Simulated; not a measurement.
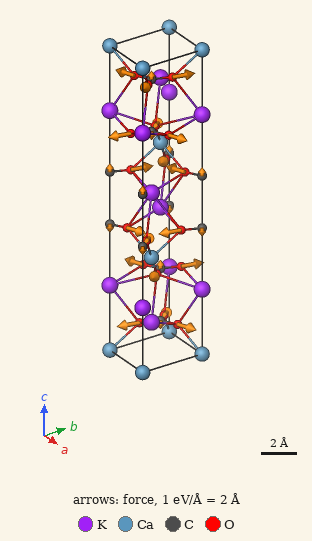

Starting geometry of a crystal of K2CaC2O6 (set up in R-3m) with the computed forces as orange arrows. Style: ball-and-stick. Shown: the conventional cell (3 times the calculation's cell), slightly off an axis. Lengths and directions refer to the drawn axes.

The calculation used an electronic-structure code, DFT, PBE, plane-wave PAW, default files, scalar-relativistic, frozen cores. Settings: plane-wave cutoff 420 eV; k-point mesh 5 × 5 × 5; occupations fermi dirac; smearing width 0.02 eV; no spin polarisation; potentials kind: paw, frozen_core: stored; atoms relaxed in a fixed cell; force threshold 0.02 eV/Å; at most 60 steps.

Question: What follows when this structure is relaxed?

Answer: It isn't relaxed: the largest force vector, on O atoms, is 0.71 eV/Å. The final displacements follow the starting forces only in part (cosine between the two patterns 0.37). Over 3 accepted moves (5 points after the start) the energy falls by 3.7 meV per atom. The largest force component goes from 0.71 to 0.013 eV/Å. The line search rejected the trial step at point 1 of the run, counted from 0. 1 step only repeated the SCF at the same geometry. The largest moves, 0.071 Å, are those of K atoms. By element the largest moves are K 0.071 Å, C 0.033 Å, O 0.024 Å. Ca stays in place. The cell stays as it was. Among the contacts that change: K–K 3.531 → 3.466 Å, K–O 3.010 → 2.966 Å, K–O 2.797 → 2.822 Å, Ca–O 2.334 → 2.313 Å. Bond angles that change, for instance: K–O–K 148.2° → 144.9°. The space group stays R-3m (No. 166).

The run behind this (11 atoms in its input) took 19 s of wall time on one thread of Intel Xeon 6975P-C (Granite Rapids), with a peak memory of 0.52 GiB. Launch command: `dft run input.yaml --threads 1 --pin off --max-ram 3072MiB --backend cpu --events-out ev --progress --plain --runs-dir out`. The host was shared, so the time is rough. The program was a development build.
